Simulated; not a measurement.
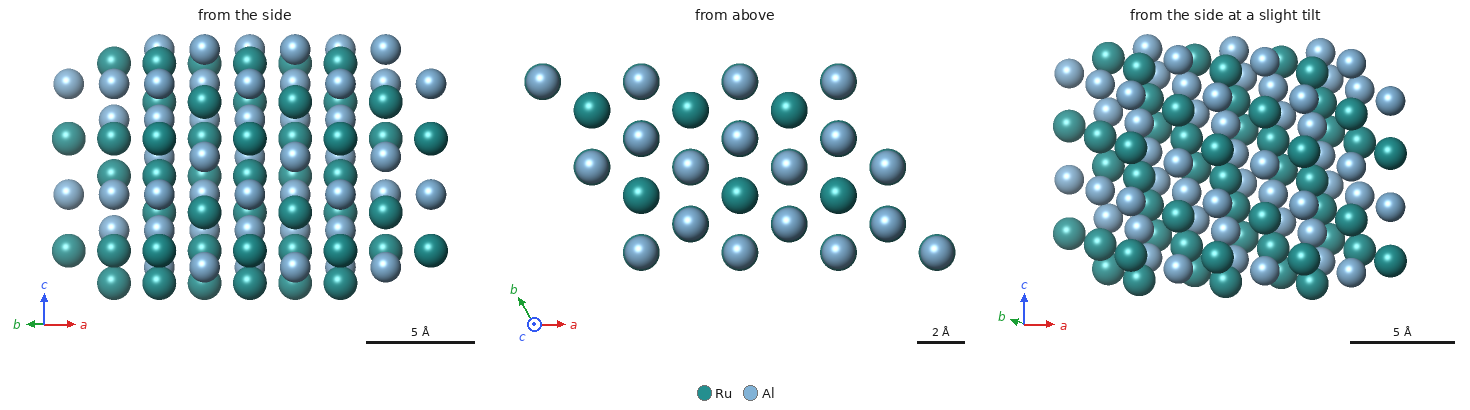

A spheres-only picture of a periodic slab, seen from the side, from above and from the side at a slight tilt. The surface normal points up in side views; the vacuum is left out. 3×2 cells are drawn in the plane, with atoms at the edges repeated.

The cell holds 7 Al, 7 Ru. The slab was cut from bulk AlRu (Pm-3m).

What do the upper and lower surfaces expose?

Answer. The top face ends in Al, the bottom face in Ru. The faces differ, so the slab can carry a dipole.

What height do the atoms span?

Answer. About 11 Å from the lowest to the highest atom.

State the number of planes and their content from above.

Answer. 14 planes: Al / Ru / Al / Ru / Al / Ru / Al / Ru / Al / Ru / Al / Ru / Al / Ru.

What is the orientation of the surface?

Answer. (1 1 1).

Theory: DFT r2SCAN, scalar-relativistic, plane waves, PAW. Numerical settings: a cutoff energy of 500 eV, k-points on a 9×9×1 grid, Gaussian smearing of 0.1 eV, no spin polarisation.

Predict the work functions of both surfaces.

Answer. 4.59 eV at the top and 4.46 eV at the bottom.

It derives from a structure based on an entry of the Crystallography Open Database, from which, or from its relaxed cell, a slab was cut. The atoms were relaxed in a fixed cell with DFT r2SCAN, scalar-relativistic, plane waves, PAW.

Time and hardware: the r2SCAN relaxation behind this (14 atoms in its input) needed 2.1 min on 2 threads of Intel Xeon 6975P-C (Granite Rapids), with a peak memory of 1.8 GiB. Launch command: `dft run input.yaml --threads 2 --pin off --max-ram 5120MiB --backend cpu --events-out ev --progress --plain --runs-dir out`. The host was shared, so the time is rough. The program was a development build.
